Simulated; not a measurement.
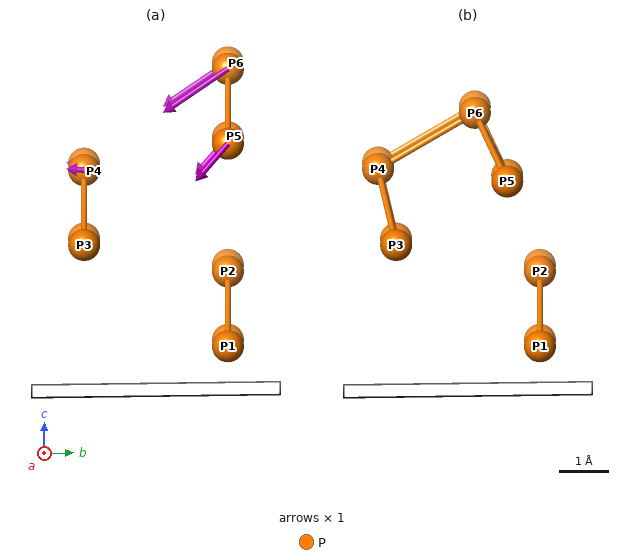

The structure of a slab of composition P (cut from the Cmce phase) before (left) and after (right) a constrained relaxation, at one scale. The purple arrows give the displacements, at their true length.

Style: ball-and-stick. Shown: the 2 × 1 repeat of the cell, outlined in the plane, without the vacuum, from a free direction.

Case: clean slab, lower half held. The slab is the (0 0 1) face of P. 3 atoms are held fixed.

Level of theory: DFT PBEsol, scalar-relativistic, plane waves, PAW. (plane-wave cutoff 420 eV; k-point mesh 9 × 6 × 1; occupations gaussian; smearing width 0.1 eV; no spin polarisation; dipole correction; atoms relaxed in a fixed cell; force threshold 0.03 eV/Å; at most 70 steps)

What changed between the two?

After 14 accepted moves (15 points after the start) the energy has fallen by 0.312 eV per cell of the calculation. Largest force component left free by the constraints: 1.1 eV/Å at the start, 0.022 eV/Å at the end. The line search rejected the trial step at point 11 of the run, counted from 0. P6 moves most: 1.63 Å at 56° to the normal (−c side). The cell stays as it was. Among the contacts that change: P4–P6 3.644 → 2.317 Å, P3–P5 3.644 → 2.651 Å, P2–P5 3.178 → 2.630 Å, P4–P5 2.252 → 2.479 Å. Among the angles between lasting bonds that change: P2–P3–P4 100.4° → 91.3°, P4–P5–P6 100.4° → 104.5°, P3–P4–P5 100.4° → 96.4°. The run took about 5 core-minutes on a shared host.
